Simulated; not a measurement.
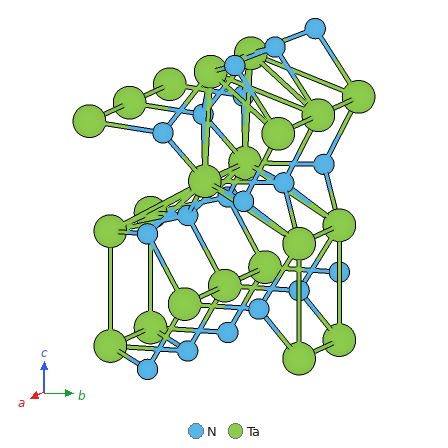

System: CH on a slab of content TaN. The picture shows the clean slab (repeated in the plane, vacuum cut away).

Starting cell:
```
CELL_PARAMETERS angstrom
2.89600 0.00000 0.00000
0.00000 5.17890 0.00000
0.00000 0.00000 25.01370
ATOMIC_POSITIONS crystal
N 0.00000 0.30331 0.33981
Ta 0.50000 0.00000 0.35058
Ta 0.00000 0.50000 0.41035
N 0.00000 0.89337 0.41035
Ta 0.50000 0.00000 0.47012
N 0.00000 0.30331 0.48088
N 0.00000 0.81204 0.52142
Ta 0.50000 0.50076 0.52873
Ta 0.00000 0.99554 0.59418
N 0.00000 0.38489 0.58712
Ta 0.50000 0.53150 0.64306
N 0.00000 0.76577 0.66218
```

Input of one of the runs behind the figure:
```
crystal:
  lattice:
    - [2.8959972776, 0.0, 0.0]
    - [0.0, 5.1789208688, 0.0]
    - [0.0, 0.0, 28.1136749785]
  atoms:
    - { symbol: "N", position: [0.0, 0.3033145299, 0.3023439663] }
    - { symbol: Ta, position: [0.5, 0.0, 0.3119219846] }
    - { symbol: Ta, position: [0.0, 0.5, 0.3650998661] }
    - { symbol: "N", position: [0.0, 0.8933709402, 0.3650998661] }
    - { symbol: Ta, position: [0.5, 0.0, 0.4182777477] }
    - { symbol: "N", position: [0.0, 0.3033145299, 0.427855766] }
    - { symbol: "N", position: [0.0, 0.8120351403, 0.4639278315] }
    - { symbol: Ta, position: [0.5, 0.5007561726, 0.4704317451] }
    - { symbol: Ta, position: [0.0, -0.0044633574, 0.5286609871] }
    - { symbol: "N", position: [0.0, 0.3848858399, 0.5223766605] }
    - { symbol: Ta, position: [0.5, 0.5315047168, 0.5721549598] }
    - { symbol: "N", position: [0.0, 0.7657687243, 0.5891600168] }
    - { symbol: C, position: [0.0, 0.7657687243, 0.6418034368] }
    - { symbol: H, position: [0.0, 0.7657687243, 0.680930303] }
basis:
  ecutwfc: 420
kpoints:
  mp_grid: { grid: [10, 6, 1] }
hamiltonian:
  xc: pbesol
scf:
  occupations: { method: gaussian, width: 0.1 }
output:
  forces: true
  eigenvalues: true
  write_density: true
  write_potential: true
  elf: true
  volumetric_format: npy
relax:
  adjacent_minimum: "off"
  f_tol: 0.03
  max_steps: 70
  constraints: [{ sites: [0, 1, 2, 3, 4, 5] }]
efield:
  axis: 3
  dipole_correction: true
  ramp_width: 0.04
```

Command:
```bash
dft run input.yaml --threads 2 --pin off --max-ram 5120MiB --backend cpu --events-out ev --progress --plain --runs-dir out
```

Computed with an electronic-structure code: adsorption at several starting sites on a slab cut from the named crystal, one adsorbate a surface cell, the lower planes held, the adsorption energy counts from the clean slab and the free, spin-polarised adsorbate, negative where bound, plane waves with PAW datasets, Γ-centred k mesh. Level: PBEsol, no spin polarisation.

crystal formula TaN; crystal space group number 189; Miller index h 1; Miller index k 0; Miller index l 0; top plane N; bottom plane N; planes 10; surface cell (1, 1); slab thickness as cut 8.01 Å; vacuum 17 Å; surface area 15 Å²; wave cutoff 420 eV; k mesh 10×6×1; occupations Gaussian; smearing width 0.1 eV; boundary dipole corrected; adsorbate CH.

Sites are named by a rule of distances and placed in fractions of the cell vectors a and b; the slab's top layers relax too; key: 1 = top site at (0.00, 0.77); 2 = hollow site at (0.50, 0.02).

Describe the result: the adsorption energy of each starting site.

The adsorbate slid sideways from no. 1 (by 0.6 Å) and no. 2 (by 0.4 Å). Among these starts the lowest is no. 1, at −6.727 eV; no. 2 is 0.301 eV higher.

```
starting site  adsorption energy (eV)  height over highest slab atom (Å)  lateral move (Å)  dipole change (e Å)
        no. 1                  -6.727                              1.053              0.59                0.063
        no. 2                  -6.426                             -0.090              0.44                0.015
```

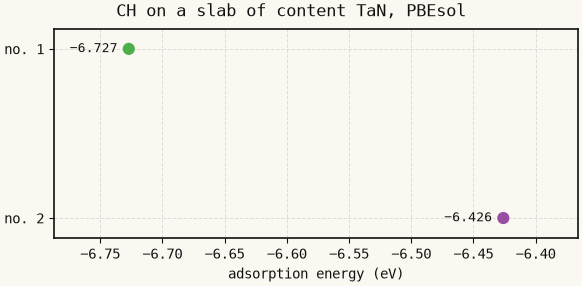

Caveats: no spin polarisation, a magnetic state may lie lower; xc potential rough in thin density.

Run times: 3 timed runs behind this (PBEsol relaxation; inputs of 12 to 14 atoms) needed 3.6 to 13 min of wall time each, on 2 threads of Arm Neoverse V1 or Intel Xeon Platinum 8488C (Sapphire Rapids). The hosts were shared, and the program was a development build.
